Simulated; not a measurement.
CdAu

The calculation's input:

```
crystal:
  lattice:
    - [3.3882489958, 0.0, 0.0]
    - [0.0, 3.3882489958, 0.0]
    - [0.0, 0.0, 3.3882489958]
  atoms:
    - { symbol: Cd, position: [0.5, 0.5, 0.5] }
    - { symbol: Au, position: [0.0, 0.0, 0.0] }
basis:
  ecutwfc: 420
kpoints:
  mp_grid: { grid: [8, 8, 8] }
hamiltonian:
  xc: pbe0
scf:
  occupations: { method: gaussian, width: 0.1 }
output:
  forces: true
  stress: true
  eigenvalues: true
  populations: true
  dos: { projected: true, de: 0.02 }
  bader: false
  write_density: true
  write_potential: true
  elf: true
  volumetric_format: npy
```

Command:

```sh
dft run input.yaml --threads 2 --pin off --max-ram 5120MiB --backend cpu --events-out ev --progress --plain --runs-dir out
```

Below, planes, directions and counts refer to the conventional cell (a = 3.39 Å, b = 3.39 Å, c = 3.39 Å, α = 90.00°, β = 90.00°, γ = 90.00°).

Space group Pm-3m; computed pressure about −2 GPa in this cell; computed without spin polarisation.

Method: DFT PBE0, scalar-relativistic, plane waves, PAW.

What can the converged valence pseudo-density and electron localisation function tell about the bonding?

Cd–Au (2.93 Å): ρ is about 0.23 e/Å³ halfway; the ELF is about 0.20 at the midpoint; no localised pair shows between them.

Does the calculation make it a metal, or give it a gap?

It has no gap at the Fermi level at this level of theory.

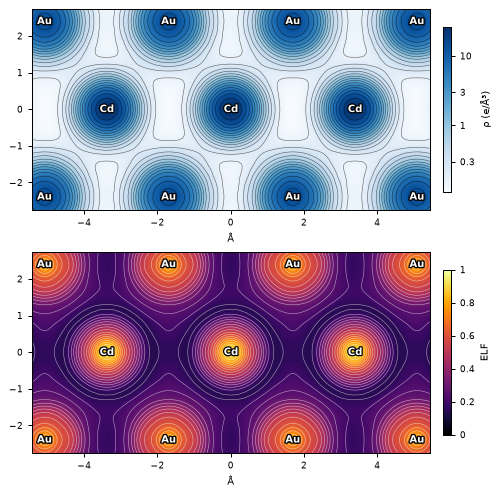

Computed valence pseudo-density and electron localisation function on the (11̄0) plane of the conventional cell, in this order. 

The density is the valence pseudo-density of a PAW calculation; it isn't the true density close to the nuclei.

The PBE0 single point behind this (2 atoms in its input) took 50 s on 2 threads of Arm Neoverse V2. The host was shared, and the program was a development build.
